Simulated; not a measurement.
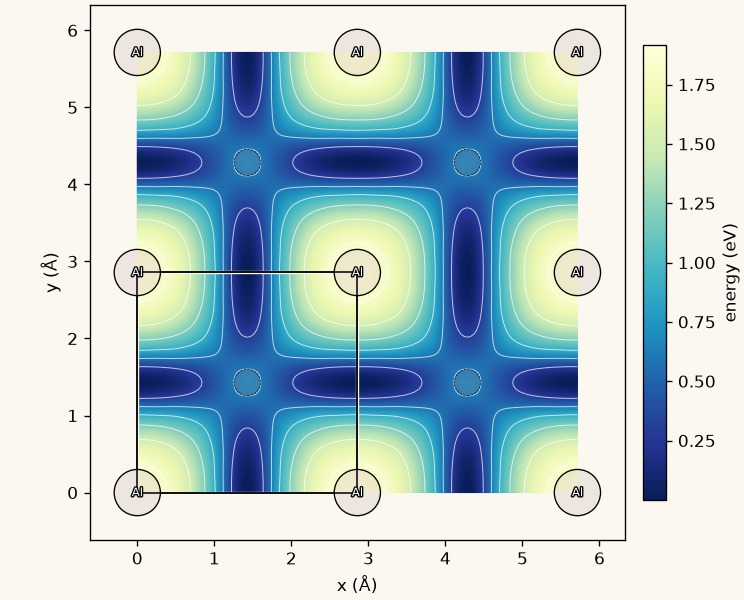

O on an Al(100) slab cut from the Fm-3m phase, its upper half relaxed before the scan (12 atoms of substrate and one adsorbate in a 2 × 2 cell). O is moved over the surface cell; relaxed at each place: the height of the adsorbate's atoms; substrate rigid; the origin of the map has the adsorbate above Al9. Places are given modulo a cell vector. The map is drawn in real space over the plane of the surface. The grid has 6 × 6 points; 10 points were computed and 26 follow by symmetry. Places are given in fractions of the 1 × 1 surface cell. Energies: eV, counted from the lowest grid point. The calculation used an electronic-structure code, DFT PBE, scalar-relativistic, plane waves, PAW. Settings: cutoff 420 eV, k-mesh 5×5×1, gaussian smearing 0.1 eV, no spin polarisation.

In the figure: a smooth colour map with a few white contour lines, labelled circles for the atoms of the top layer and small ones for the second layer, the outline of one cell of the 2 × 2 shown. Between grid points the surface is interpolated.

The lowest grid point is at a bridge site between two Al atoms, (0/6, 3/6) of the cell vectors; the map holds 2 wells of about this depth. The highest grid point, the top site over a surface Al atom, (0/6, 0/6) of the cell vectors, lies 1.92 eV above the lowest. On the interpolated surface the easiest way out of the lowest well to a well of about the same depth near a bridge site between two Al atoms, (3/6, 0/6) of the cell vectors passes a barrier of about 0.54 eV. At the lowest point the adsorbate has 2 Al at 1.76 Å as nearest neighbours, at the highest 1 Al at 1.66 Å. Its relaxed height above the top atom is 1.03 Å at the lowest and 1.66 Å at the highest point.

O is replaced by Li; all else is set up alike.

**What does this change do to the map?**

The minimum (interpolated where it lies between grid points) moves from a bridge site between two Al atoms, (0/6, 3/6) of the cell vectors to a fourfold hollow over a second-layer Al atom, (3/6, 3/6) of the cell vectors. The span from the lowest to the highest grid point shrinks from 1.92 to 0.68 eV. The easiest pass out of the lowest well goes from about 0.54 to about 0.37 eV on the interpolated surfaces. In the new map: at the lowest point the adsorbate has 4 Al at 2.75 Å as nearest neighbours, at the highest 1 Al at 2.45 Å. Its relaxed height above the top atom is 1.87 Å at the lowest and 2.45 Å at the highest point.

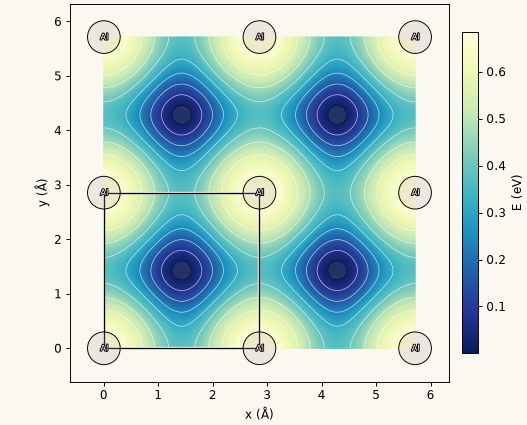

The map after the change, on a colour scale of its own. In the figure: a smooth colour map with a few white contour lines, labelled circles for the atoms of the top layer and small ones for the second layer, the outline of one cell of the 2 × 2 shown. Between grid points the surface is interpolated.

PAW datasets: the set soft_1.

Timing: of two timed runs behind this (inputs of 13 atoms), the shorter needed 5.3 min of wall time and the longer 11 min, on 1 to 4 threads of AMD EPYC 7R43 (Zen 3) or Arm Neoverse N1. Launch command of the longer: `dft run input.yaml --threads 1 --pin off --max-ram 3072MiB --backend cpu --events-out ev --progress --plain --runs-dir out`. The hosts were shared with other jobs. The program was a development build.
